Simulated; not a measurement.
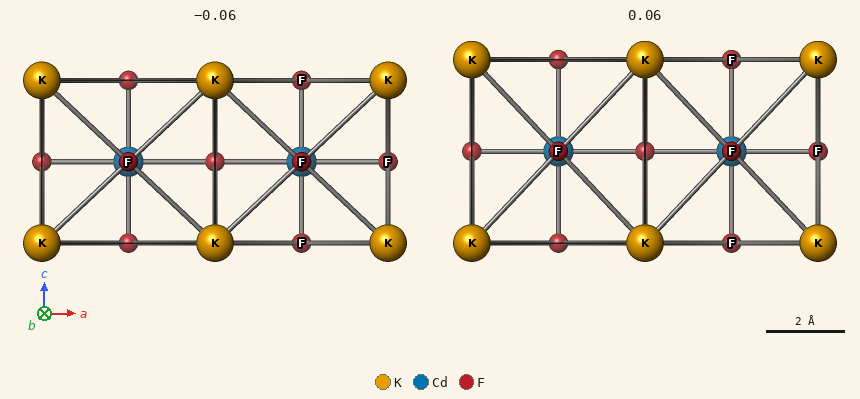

Solid KCdF3 (set up in Pm-3m), under strain along c alone (the other axes held, atoms fixed by symmetry), with energies (extrapolated to zero smearing) counted from the relaxed crystal, which is the row at zero. The picture shows the first and the last member. Style: ball-and-stick. Shown: the cell of the calculation, repeated 2 × 1 × 1 with one cell outlined, along the b axis.

Computed with an electronic-structure code: DFT PBE, scalar-relativistic, plane waves, PAW. (plane-wave cutoff 420 eV; k-point mesh 6 × 6 × 6; occupations gaussian; smearing width 0.02 eV; no spin polarisation)

| strain | energy (meV/atom) | a (Å) | c (Å) | band gap (eV) |
| --- | --- | --- | --- | --- |
| −0.06 | 26.63 | 4.459 | 4.192 | 2.94 |
| −0.04 | 11.04 | 4.459 | 4.281 | 3.00 |
| −0.02 | 2.65 | 4.459 | 4.370 | 3.05 |
| 0.0 | 0.00 | 4.459 | 4.459 | 3.09 |
| 0.02 | ? | ? | ? | ? |
| 0.04 | 7.71 | 4.459 | 4.637 | 2.97 |
| 0.06 | 16.26 | 4.459 | 4.727 | 2.92 |

> Estimate the missing row from the others, and compare with the calculation.

A parabola through three neighbouring rows (0.0, 0.04, 0.06) gives, with Lagrange weights, (0.3333)(0.00) + (1.0000)(7.71) + (−0.3333)(16.26) = 2.29 meV/atom. The calculation gives 2.04 meV/atom (a = 4.459 Å, c = 4.548 Å). The estimate is 0.25 meV/atom too high. For the gap a parabola through the rows 0.0, 0.04, 0.06 gives 3.03 eV, and the calculation 3.03 eV (semilocal gaps, lower than measured ones as a rule). From the first member to the last: Cd–F 2.096 → 2.363 Å, F–K 3.060 → 3.249 Å.

The whole series:

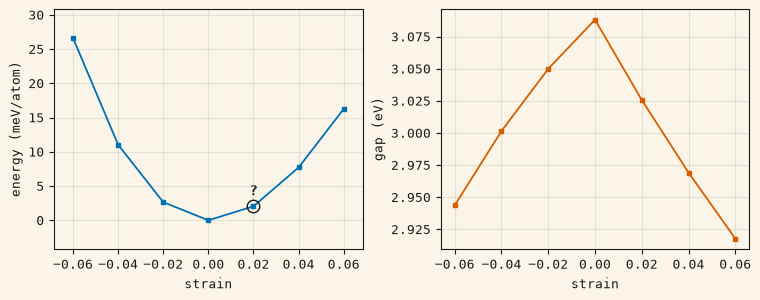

Timing: 7 of the runs behind this (PBE single point; inputs of 5 atoms) took 4.7 to 7.4 s of wall time each (median 6.2 s), on one thread of Intel Xeon Platinum 8259CL (Skylake/Cascade Lake). Launch command: `dft run input.yaml --threads 1 --pin off --max-ram 2560MiB --backend cpu --events-out ev --progress --plain --runs-dir out`. The hosts were shared with other jobs. The program was a development build.
